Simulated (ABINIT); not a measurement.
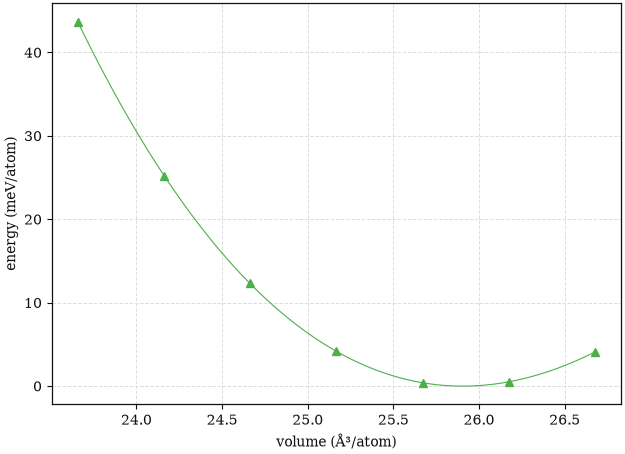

The figure shows the energy against volume.

Calculation (ABINIT 10.8.3): plane-wave DFT, no spin polarisation; energies at scaled volumes of the given cell, shape and fractions fixed, counted from the fit's minimum, third-order Birch-Murnaghan fit. Level: revPBE with D3.

### For which of these solids was it computed?
A. ZnSe, F-43m (No. 216)
B. GaP, F-43m (No. 216)
C. InP, F-43m (No. 216)

C, InP: energy from 0.34 meV/atom to 43.69 meV/atom, V0 25.9 Å³/atom, B0 60.3 GPa. The others give: ZnSe, energy from 0.00 meV/atom to 26.25 meV/atom, V0 22.32 Å³/atom, B0 66.5 GPa; GaP, energy from 0.42 meV/atom to 29.07 meV/atom, V0 20.46 Å³/atom, B0 81.2 GPa.

For GaP, limits of the calculation: pressures at fixed basis lie under the slope of the energies.

For InP, limits of the calculation: pressures at fixed basis lie under the slope of the energies; the cutoff is too low for a sound stress, which is left out.

For ZnSe, limits of the calculation: pressures at fixed basis lie under the slope of the energies; the cutoff is too low for a sound stress, which is left out.

Run times: 3 timed runs behind this (revPBE+D3 equation of state; inputs of 2 atoms) took 88 s to 2.8 min of wall time each, on one thread of Arm Neoverse V1 or Arm Neoverse V2. Launch command: `abinit run.abi > log 2>&1`. The hosts were shared, so the times are rough.
